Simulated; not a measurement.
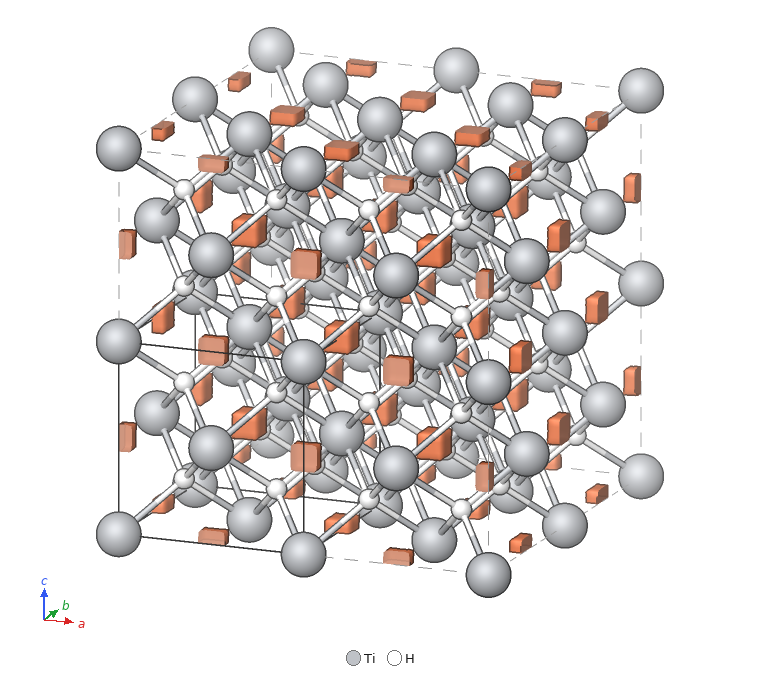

The orange surface encloses the points that the centre of a probe sphere of radius 0.30 Å can occupy in TiH2 (Fm-3m, No. 225), computed on a grid of about 0.12 Å (2×2×2 cells shown, view slightly off an axis; pale faces close the region where the box cuts it).

Atoms are hard spheres with covalent radii (Cordero): Ti 1.60 Å, H 0.31 Å.

Source of the atomic positions: a calculation's input that goes back to an entry of the Crystallography Open Database (an earlier step may have relaxed or displaced it).

```
Ti H
1.0
     4.42274    0.00000    0.00000
     0.00000    4.42274    0.00000
     0.00000    0.00000    4.42274
Ti H
4 8
Direct
  0.00000 0.00000 0.00000
  0.00000 0.50000 0.50000
  0.50000 0.00000 0.50000
  0.50000 0.50000 0.00000
  0.25000 0.75000 0.75000
  0.25000 0.25000 0.75000
  0.25000 0.25000 0.25000
  0.25000 0.75000 0.25000
  0.75000 0.75000 0.25000
  0.75000 0.25000 0.25000
  0.75000 0.25000 0.75000
  0.75000 0.75000 0.75000
```

> Describe the connectivity of the accessible space.

They are isolated pockets that do not connect across cells.

> What share of the cell can the probe's centre reach?

About 1.4 % of the volume (1.2 Å³ of 86.5 Å³).

> Give the largest included and the largest free sphere.

The largest sphere that fits anywhere has a diameter of 1.22 Å; the largest that can travel through the crystal, about 0.2 Å.

> How does the connectivity change as the probe shrinks?

Below a radius of about 0.11 Å the space forms a three-dimensional network. These are grid estimates, good to about 0.05 Å.

Cost: a run of the PBE single point behind this (3 atoms in its input) needed 21 s of wall time on one thread of Arm Neoverse V1. Launch command: `dft run input.yaml --threads 1 --pin off --max-ram 2560MiB --backend cpu --events-out ev --progress --plain --runs-dir out`. The host was shared, so the time is rough. The program was a development build.
